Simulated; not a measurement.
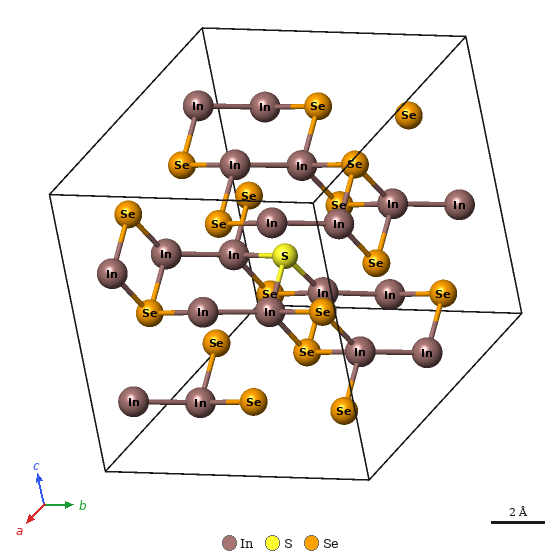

Ball-and-stick model, viewed from a general direction. The frame is the supercell; atoms at its boundary are shown with their periodic copies. The host is InSe, in a cell of 36 sites, and the cell is neutral.

Which defect is modelled here, and what are its neighbours?

Sulfur on a selenium site (a substitutional impurity). It is bonded to three In in a trigonal pyramidal arrangement at about 2.6 Å.

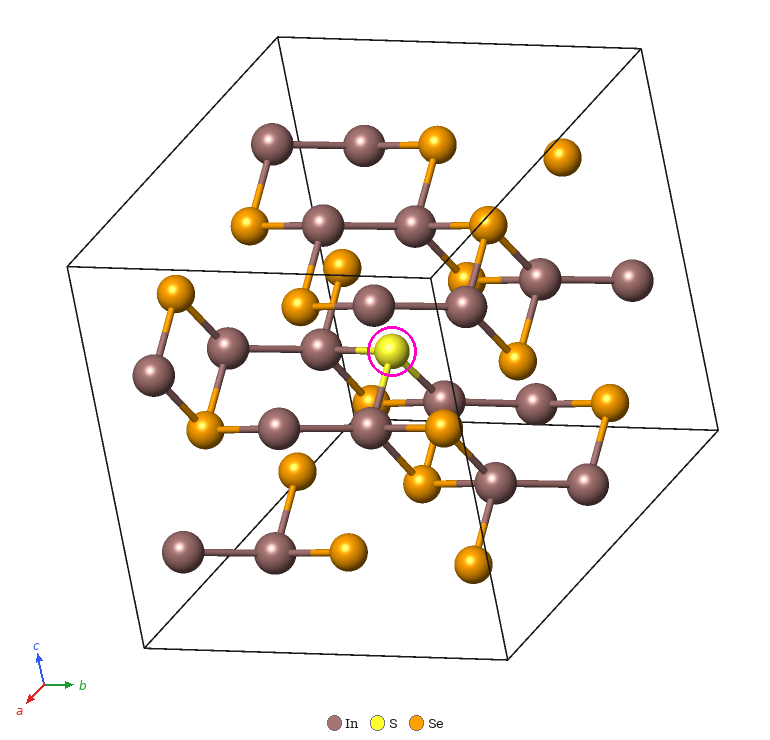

The same cell with a ring at the defect's site.

The atoms were relaxed in the host's cell with DFT PBE+D3(BJ), scalar-relativistic, plane waves, PAW.

The PBE+D3(BJ) relaxation behind this took 6.5 min of wall time on 4 threads of Intel Xeon Platinum 8259CL (Skylake/Cascade Lake). Shared machine; development build.
